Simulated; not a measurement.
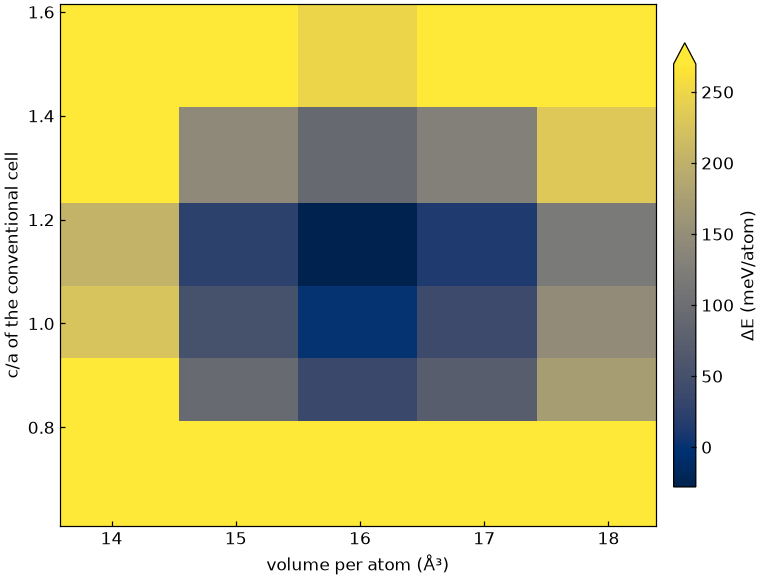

Energy landscape of TaRu (Pm-3m, No. 221; 2 atoms in the cell). The energy is mapped over volume and the cell's shape. The first coordinate is: volume per atom; the second: c/a of the conventional cell. Nothing is relaxed (symmetry fixes all fractional coordinates). The grid has 5 × 7 points. Points are written as (first, second). Energies are in meV/atom, from the relaxed crystal. Computed with DFT PBE, scalar-relativistic, plane waves, PAW. Settings: cutoff 420 eV, k-mesh 16×16×16, gaussian smearing 0.15 eV, no spin polarisation.

Drawn: one coloured cell a grid point, one colour for all values above the top of the scale. 

**What does the map say about the system?**

The lowest grid point is at (15.98 Å³, 1.149), −28 meV/atom from the relaxed crystal. The reference structure, at (15.98 Å³, 1.000), is a saddle of this map. The highest grid point, (14.06 Å³, 0.659), lies 1383 meV/atom above the lowest. Round the minimum the two coordinates are nearly uncoupled. The reference (Pm-3m) is not the lowest structure on this map: a distortion lowers the energy (space group P4/mmm at the lowest grid point).

The whole map (35 points run) took 5.1 min on 1 thread of Arm Neoverse V2, on a shared host.
